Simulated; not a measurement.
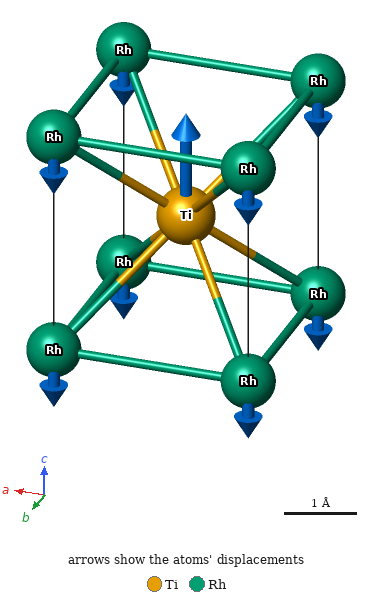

Phonons of crystalline TiRh, space group P4/mmm (No. 123), at the zone centre. The optical levels lie at 188 (×2), 203 cm⁻¹. One mode is drawn. Displacements are drawn as blue arrows; their common scale and sign are arbitrary. The picture is a ball-and-stick view of the cell of the calculation, seen from a free direction.

All numbers below come from an electronic-structure code, DFT LDA, scalar-relativistic, plane waves, PAW. (plane-wave cutoff 420 eV; k-point mesh 14 × 14 × 12; occupations fermi dirac; smearing width 0.15 eV; no spin polarisation)

The frequencies depend somewhat on the k-mesh and the smearing.

**To which level does it belong?**

The level at 203 cm⁻¹. This is the A₂u mode, the highest optical level, infrared-active by symmetry. The Ti sublattice moves against the Rh sublattice, along c; the kinetic energy is shared as Ti 68 %, Rh 32 %. In this calculation the crystal has no gap, so free carriers would screen its infrared response.

Cost: a run of the LDA phonon calculation behind this needed 99 s of wall time on one thread of Arm Neoverse V1, with a peak memory of 1 GiB. The host was shared with other jobs. The program was a development build.
